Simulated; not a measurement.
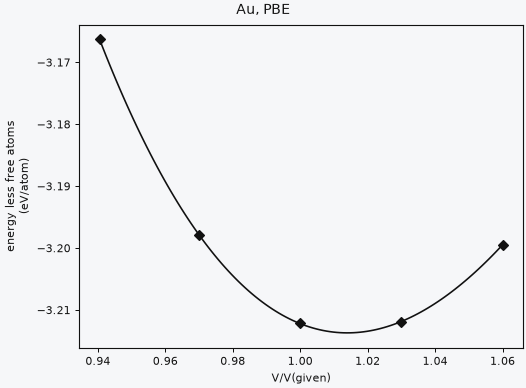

Plotted: energy less free atoms against V/V(given) for Au, space group P6_3/mmc (No. 194).

Structure:
```xyz
2
Lattice="2.9000 0.0000 0.0000 -1.4500 2.5115 0.0000 0.0000 0.0000 4.8800" Properties=species:S:1:pos:R:3 pbc="T T T"
Au    0.0000    1.6743    3.6600
Au    1.4500    0.8372    1.2200
```

Computed with an electronic-structure code: periodic Kohn-Sham DFT of a crystal at fixed atoms, scaled to the stated factor times the given cell, energy less spherical unpolarised free atoms. Level: PBE, no spin-orbit coupling.

- method: all-electron LAPW
- relativity: scalar
- k mesh: 14×14×8
- occupations: Fermi–Dirac
- smearing width: 0.03 eV
- basis error target: 0.25 (meV/atom)
- nucleus: Gaussian

V(given) is 17.77 Å³/atom.

How stiff is the solid, and where is its volume at rest?

Answer. A third-order Birch–Murnaghan fit gives V0 = 18.02 Å³/atom, B0 = 136 GPa and B′ = 5.8.

Limits of the calculation: no spin-orbit coupling on heavy atoms; the atomic fractions, and in a volume scan the shape, are frozen while scaling, which makes layered, chain and framework solids too stiff.

Timing: 5 timed runs behind this (inputs of 2 atoms) took 65 to 83 s of wall time each (median 65 s), on one thread (processor not recorded). The program was a development build.
